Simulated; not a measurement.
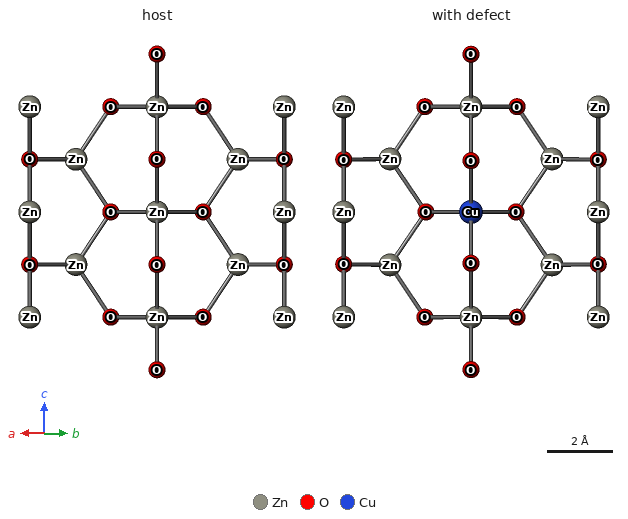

Left: perfect ZnO. Right: the same region with one point defect, after relaxing the atoms in a supercell of 32 sites. Style: ball-and-stick. Shown: the atoms within 5.4 Å of one point, in a slice 4.2 Å thick across the line of sight, along [110].

Method: DFT PBE, scalar-relativistic, plane waves, PAW. Settings: plane-wave cutoff 420 eV; k-point mesh 2 × 2 × 2; occupations gaussian; smearing width 0.01 eV; collinear spin. The cell is small and the k-mesh coarse, so the numbers are rough. A uniform background neutralises the charged cell. The axes drawn are those of the host's conventional cell.

> What kind of defect was made?

A zinc atom is replaced by copper.

The charge state of the cell is +1.

> How does the lattice respond?

In the host the Zn atom has 4 O at 1.97 to 2.04 Å; the Cu atom ends with 4 O at 1.95 to 1.97 Å. Of the host's atoms, a zinc atom moves furthest from its site, by 0.06 Å. The Cu atom itself moves about 0.05 Å from where it was put, the exact value depending on how a shift of the host is counted.

Wall-clock times with 32 atoms in the input, where recorded: PBE single point, 5.8 s; PBE relaxation, 97 s. They ran on 4 threads of Intel Xeon Platinum 8259CL (Skylake/Cascade Lake). This isn't a like-for-like benchmark. The machines were shared, and the program was a development build.
